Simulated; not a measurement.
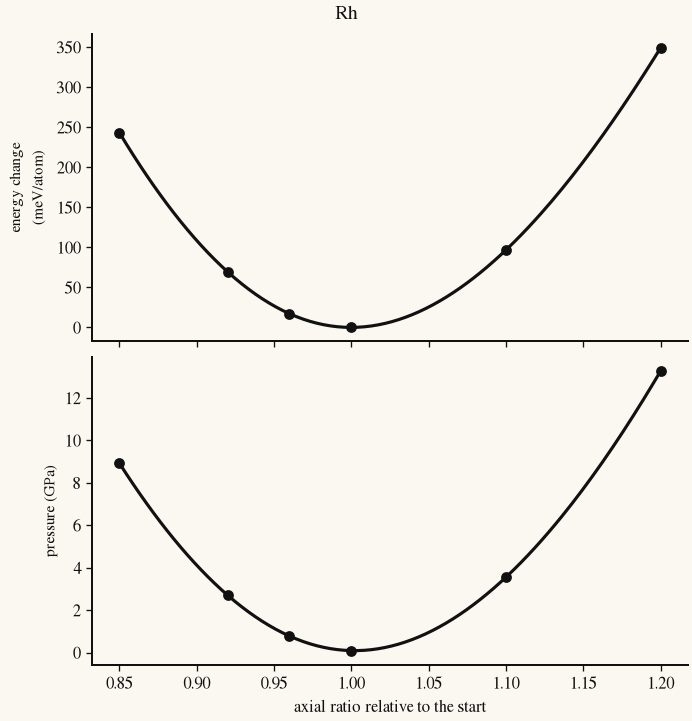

The figure shows the energy change and pressure against relative axial ratio for Rh, space group P6_3/mmc (No. 194).

Starting cell:
```yaml
crystal:
  lattice:
    - [2.67543, 0.00000, 0.00000]
    - [-1.33772, 2.31699, 0.00000]
    - [0.00000, 0.00000, 8.72714]
  atoms:
    - { symbol: Rh, position: [0.00000, 0.00000, 0.00000] }
    - { symbol: Rh, position: [0.33333, 0.66667, 0.25000] }
    - { symbol: Rh, position: [0.00000, 0.00000, 0.50000] }
    - { symbol: Rh, position: [0.66667, 0.33333, 0.75000] }
```

Method: deformation of a crystal at fixed volume, lengths along the axis scaled against those across it, fractional coordinates fixed, by plane-wave density functional theory with PAW datasets, free energies less that of the undisturbed cell, pressure positive in compression; scalar-relativistic. Level: PBEsol, no spin polarisation.

- wave cutoff: 420 eV
- k mesh: 24×24×6
- occupations: Gaussian
- smearing width: 0.15 eV
- k shift: (0, 0, 0) (mesh steps)
- start: relaxed
- path: axial
- axis direction: (0, 0, 1) (Cartesian unit vector)

Q: At which relative axial ratio is the energy change least?

A: The lowest computed point is at relative axial ratio 1.00 (0 meV/atom).

Q: How does the pressure vary with relative axial ratio?

A: It goes from 8.9 GPa at relative axial ratio 0.85 to 13.3 GPa at 1.20, not monotonically, with a low of 0.1 GPa at 1.00.

Keep in mind: the atomic fractions, and in a volume scan the shape, are frozen while scaling, which makes layered, chain and framework solids too stiff.

Cost: 6 of the runs behind this (PBEsol single point; inputs of 4 atoms) needed 34 to 55 s of wall time each (median 38 s), on one thread of Intel Xeon at 2.5 GHz (Skylake/Cascade Lake). Launch command: `dft run input.yaml --threads 1 --pin off --max-ram 2560MiB --backend cpu --events-out ev --progress --plain --runs-dir out`. The hosts were shared with other jobs. The program was a development build.
